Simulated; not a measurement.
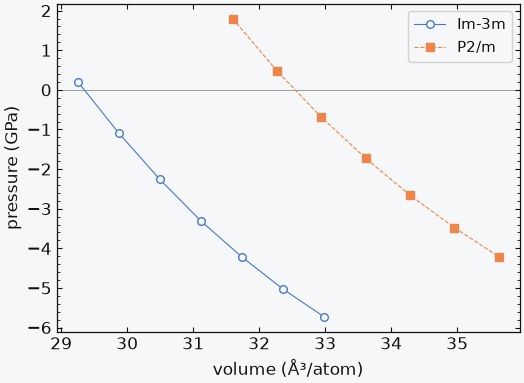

The picture above shows the pressure against volume, with one curve for each structure, for Bi.

Method: plane-wave DFT, no spin polarisation; energies at scaled volumes of the given cell, shape and fractions fixed, counted from the fit's minimum, third-order Birch-Murnaghan fit. Level: LDA.

occupations Fermi–Dirac; smearing width 0.05 eV; potentials built-in PAW; wave cutoff 420 eV; density cutoff 1680 eV.

Settings that differ: Im-3m: k mesh 9×9×9; P2/m: k mesh 8×8×4.

### Order the curves by fitted equilibrium volume, smallest first.

Im-3m 29.353, P2/m 32.537 Å³/atom.

### Order the curves by fitted bulk modulus, smallest first.

P2/m 57.4, Im-3m 65.1 GPa.

Note: the fit and the printed pressures may not fully agree, or the minimum may lie near the end of the range (Im-3m); spin-orbit coupling left out, heavy elements.

The computed values:

Im-3m:
```
volume (Å³/atom)  pressure (GPa)
           29.25            0.21
           29.87           -1.09
           30.49           -2.26
           31.12           -3.31
           31.74           -4.22
           32.36           -5.03
           32.98           -5.73
```

P2/m:
```
volume (Å³/atom)  pressure (GPa)
           31.60            1.80
           32.27            0.48
           32.94           -0.69
           33.61           -1.73
           34.29           -2.66
           34.96           -3.48
           35.63           -4.21
```

Timing: of two timed runs behind this (LDA equation of state), the shorter took 8.2 s of wall time and the longer 37 s, on 1 to 2 threads of AMD EPYC 7R43 (Zen 3) or Intel Xeon at 2.3 GHz. The hosts were shared, and the program was a development build.
